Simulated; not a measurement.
## Electronic structure of Al$_{3}$NO$_{3}$ in real space

Input file:

```
crystal:
  lattice:
    - [2.8351782314, 1.6368909151, 4.6981808336]
    - [-2.8351782314, 1.6368909151, 4.6981808336]
    - [0.0, -3.2737818303, 4.6981808336]
  atoms:
    - { symbol: Al, position: [0.866844636, 0.866844636, 0.866844636] }
    - { symbol: Al, position: [0.133155364, 0.133155364, 0.133155364] }
    - { symbol: Al, position: [0.5, 0.5, 0.5] }
    - { symbol: Al, position: [0.5, 0.0, 0.5] }
    - { symbol: Al, position: [0.5, 0.5, 0.0] }
    - { symbol: Al, position: [0.0, 0.5, 0.5] }
    - { symbol: "N", position: [0.2629972664, 0.2629972664, 0.2629972664] }
    - { symbol: "N", position: [0.7370027336, 0.7370027336, 0.7370027336] }
    - { symbol: O, position: [0.2594604124, 0.7340292865, 0.2594604124] }
    - { symbol: O, position: [0.2594604124, 0.2594604124, 0.7340292865] }
    - { symbol: O, position: [0.7340292865, 0.2594604124, 0.2594604124] }
    - { symbol: O, position: [0.7405395876, 0.2659707135, 0.7405395876] }
    - { symbol: O, position: [0.7405395876, 0.7405395876, 0.2659707135] }
    - { symbol: O, position: [0.2659707135, 0.7405395876, 0.7405395876] }
kpoints:
  mp_grid: { grid: [6, 6, 6] }
hamiltonian:
  xc: r2scan
scf:
  occupations: { method: fermi_dirac, width: 0.02 }
relax:
  f_tol: 0.005
  cell: {}
output:
  write_density: true
  write_potential: true
  elf: true
  volumetric_format: npy
```

Below, planes, directions and counts refer to the conventional cell (a = 5.62 Å, b = 5.62 Å, c = 13.95 Å, α = 90.00°, β = 90.00°, γ = 120.00°).

The fields are those of the run's last geometry, not of the input's.

Space group R-3m; a cell that goes back to a database of computed crystals (as listed there, or changed since), not necessarily the ambient phase; started from the database structure prototype, which need not be the ambient phase.

These are results of DFT, r2SCAN, plane waves, PAW, not measurements.

The density is the valence pseudo-density of a PAW calculation; it isn't the true density close to the nuclei.

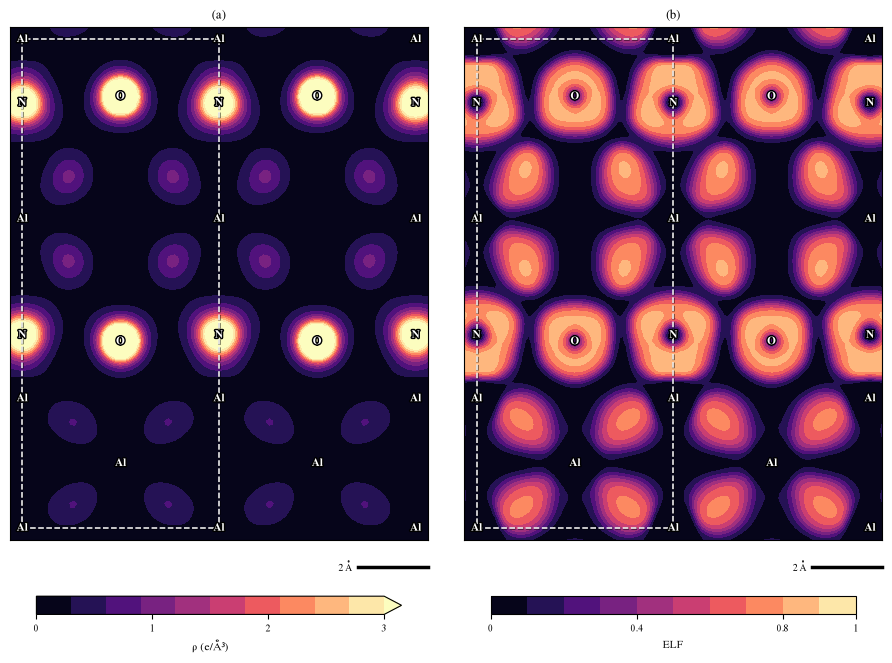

Figure 1. (a) valence electron density; (b) ELF on the (100) plane of the conventional cell.

Q: Read the bonding off the picture.

A: The plane passes through Al, N and O nuclei.
Atoms just off the plane (Al, 0.8 Å away and O, 0.8 Å away) can leave unmarked features too.
Al–N (1.81 Å): the density is about 0.81 e/Å³ at the midpoint; the ELF peaks at about 0.90 between the atoms, as expected for a polar covalent bond.
Between the atoms the lowest density in this plane is 0.03 e/Å³.

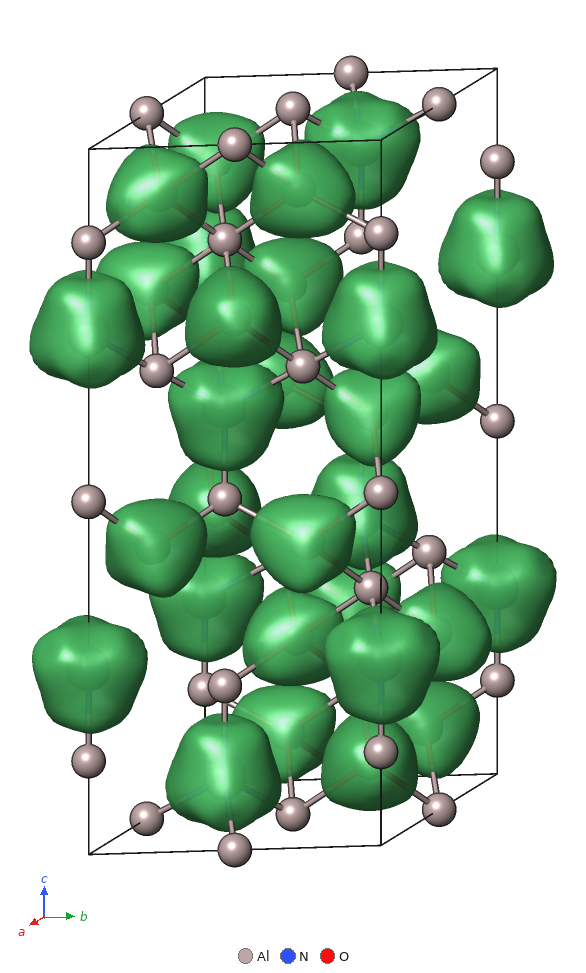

Figure 2. Isosurface of the ELF at 0.65 (green), seen slightly off an axis. Only the valence region is drawn (cores and ρ < 0.01 e/Å³ removed). Sticks mark near contacts.

Q: Where are the electrons localised?

A: The surface consists of six regions on N in which the atom's valence shell and bonds are merged and 18 regions on O in which the atom's valence shell and bonds are merged, counted in one cell of 42 atoms. Any copies at cell faces, edges or corners count once. Along the contacts the grid gives the following. Al–O (1.84 Å): the ELF peaks at about 0.85 in the valence shell of O, 0.7 Å from its nucleus, and is about 0.85 at the midpoint.

Q: Metal or insulator at this level of theory?

A: It is gapped, with a Kohn–Sham gap of 5.0 eV at the computed k-points (the band edges may lie off the mesh, which would make the gap smaller).

The r2SCAN relaxation behind this (14 atoms in its input) took 15 s on one NVIDIA H100 GPU, with 2 threads of AMD EPYC 7R13 (Zen 3). The host was shared, and the program was a development build.
